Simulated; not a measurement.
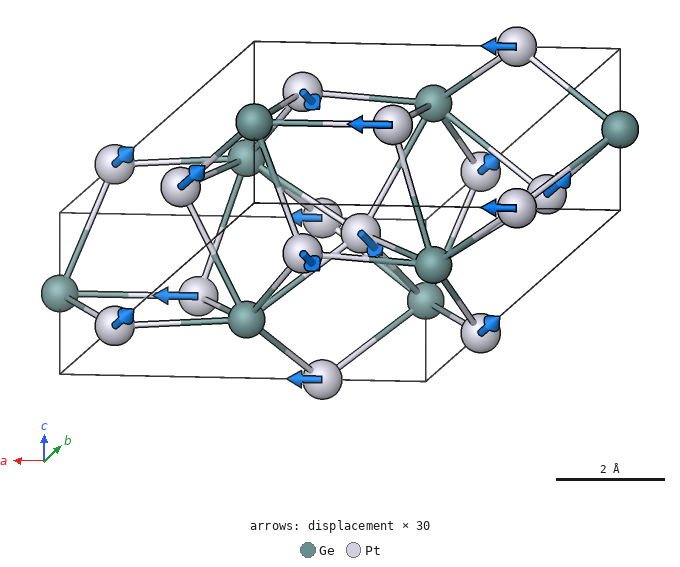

This is a relaxation of solid GePt₂ (set up in P-62m). The starting structure is drawn; blue arrows show the displacements (the part carried along by the change of the cell is left out), magnified 30 times.

Style: ball-and-stick. Shown: the cell of the calculation, from a free direction.

Case: volume × 1.03, shape and atoms relaxed.

Computed with an electronic-structure code, DFT r2SCAN, scalar-relativistic, plane waves, PAW.

The input:
```yaml
crystal:
  lattice:
    - [6.7906562523, 0.0, 0.0]
    - [-3.3953281262, 5.8808808229, 0.0]
    - [0.0, 0.0, 3.5920284851]
  atoms:
    - { symbol: Ge, position: [0.6666666667, 0.3333333333, 0.0] }
    - { symbol: Ge, position: [0.3333333333, 0.6666666667, 0.0] }
    - { symbol: Ge, position: [0.0, 0.0, 0.5] }
    - { symbol: Pt, position: [0.6215256359, 0.0, 0.5] }
    - { symbol: Pt, position: [0.3784743641, 0.3784743641, 0.5] }
    - { symbol: Pt, position: [0.0, 0.6215256359, 0.5] }
    - { symbol: Pt, position: [0.0, 0.2825199559, 0.0] }
    - { symbol: Pt, position: [0.7174800441, 0.7174800441, 0.0] }
    - { symbol: Pt, position: [0.2825199559, 0.0, 0.0] }
basis:
  ecutwfc: 500
kpoints:
  mp_grid: { grid: [6, 6, 10] }
hamiltonian:
  xc: r2scan
scf:
  occupations: { method: gaussian, width: 0.1 }
output:
  forces: true
  stress: true
  eigenvalues: true
relax:
  adjacent_minimum: "off"
  f_tol: 0.01
  max_steps: 30
  cell: { stress_tol: 0.1, fix: [volume] }
```

Launched with:
```bash
dft run input.yaml --threads 2 --pin off --max-ram 5120MiB --backend cpu --events-out ev --progress --plain --runs-dir out
```

Question: What did the optimiser do to the structure, and how much energy did it gain?

Answer: The largest moves relative to the cell, 0.029 Å, are those of Pt4, Pt5 and Pt6. Pt5 goes along [−1 −1 0]. Ge stays in place. The drawn cell changes at constant volume: a = b 6.791 → 6.774 Å (−0.2 %), c 3.592 → 3.610 Å (+0.5 %). Near-neighbour distances that change, for instance: Ge3–Pt4 2.570 → 2.535 Å, Ge1–Pt7 2.454 → 2.435 Å, Ge3–Pt7 2.628 → 2.647 Å, Ge1–Pt4 2.784 → 2.794 Å. The space group stays P-62m (No. 189). The energy falls by 10.5 meV per cell of the calculation in 3 accepted moves (5 points after the start). The largest force component goes from 0.11 to 0.0055 eV/Å. Pressure: −5.86 GPa at the start and −5.05 GPa at the end. The line search rejected the trial step at point 3 of the run, counted from 0. At 1 point the geometry stayed and the basis and grid were re-selected for the new cell (energy shift of less than 0.05 meV per cell of the calculation at most each time).

Time and hardware: the r2SCAN fixed-volume relaxation behind this (9 atoms in its input) took 6.1 min (wall time) on 2 threads of Arm Neoverse V1, with a peak memory of 0.98 GiB. The host was shared with other jobs. The program was a development build.
